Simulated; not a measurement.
SrAl2Si2

The calculation's input:

```
crystal:
  lattice:
    - [4.1337513421, 0.0, 0.0]
    - [-2.0668756711, 3.5799336752, 0.0]
    - [0.0, 0.0, 7.3386733444]
  atoms:
    - { symbol: Sr, position: [0.0, 0.0, 0.0] }
    - { symbol: Si, position: [0.3333333333, 0.6666666667, 0.27806265] }
    - { symbol: Si, position: [0.6666666667, 0.3333333333, 0.72193735] }
    - { symbol: Al, position: [0.3333333333, 0.6666666667, 0.62409557] }
    - { symbol: Al, position: [0.6666666667, 0.3333333333, 0.37590443] }
hamiltonian:
  xc: pbe
  pseudopotentials: { kind: paw }
kpoints:
  mp_grid: { grid: [7, 7, 4] }
scf:
  occupations: { method: fermi_dirac, width: 0.05 }
output:
  forces: true
  stress: true
  eigenvalues: true
  write_density: true
  write_potential: true
  elf: true
  volumetric_format: npy
```

Command:

```sh
dft run input.yaml --threads 2 --pin off --max-ram 5120MiB --backend cpu --events-out ev --progress --plain --runs-dir out
```

Below, planes, directions and counts refer to the conventional cell (a = 4.13 Å, b = 4.13 Å, c = 7.34 Å, α = 90.00°, β = 90.00°, γ = 120.00°).

Space group P-3m1; a cell that goes back to a database of computed crystals (as listed there, or changed since), not necessarily the ambient phase; not relaxed (largest force 0.3 eV/Å); computed pressure about 4 GPa in this cell.

Method: Kohn-Sham DFT of a periodic cell, PBE, built-in PAW.

Core electrons are frozen (PAW), and the valence fields are smoothed inside the atomic spheres.

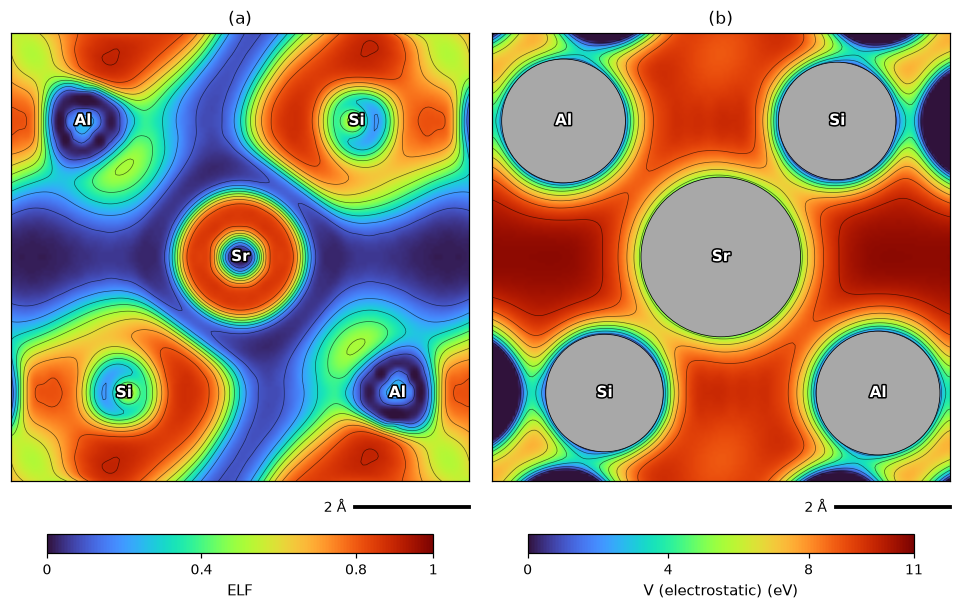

Figure 1. (a) ELF; (b) electrostatic potential energy of an electron on the (110) plane of the conventional cell. Grey discs cover the atomic cores in the potential map.

Q: Interpret the plot.

A: The section cuts through Sr, Si and Al sites.
Sr–Si (3.14 Å): the ELF peaks at about 0.80 in the valence shell of Si, 1.0 Å from its nucleus, and drops to about 0.10 between the two atoms.
The features right at Sr lie inside the PAW spheres, where the map follows smoothed inner orbitals and isn't to be read closely.
Outside the cores the potential energy rises away from the atoms and is highest about 2.4 Å from the nearest atoms; its zero is arbitrary.

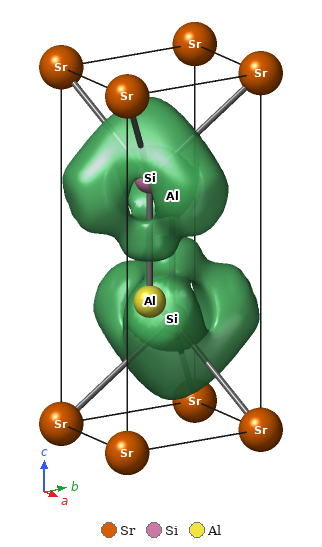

Figure 2. Isosurface of the ELF at 0.7 (green), seen slightly off an axis. Only the valence region is drawn (cores and ρ < 0.01 e/Å³ removed). Sticks mark near contacts.

Q: Describe the localisation domains.

A: The surface consists of two regions on Si in which the atom's valence shell and bonds are merged, counted in one cell of 5 atoms. Any copies at cell faces, edges or corners count once. Along the contacts the grid gives the following. Al–Si (2.49 Å): the ELF peaks at about 0.90 between the atoms.

Q: Does the calculation give a band gap?

A: It is gapless in this calculation (a metal or semimetal).

Timing: the PBE single point behind this (5 atoms in its input) took 2.3 s on 2 threads of Arm Neoverse V1, with a peak memory of 0.37 GiB. The host was shared with other jobs. The program was a development build.
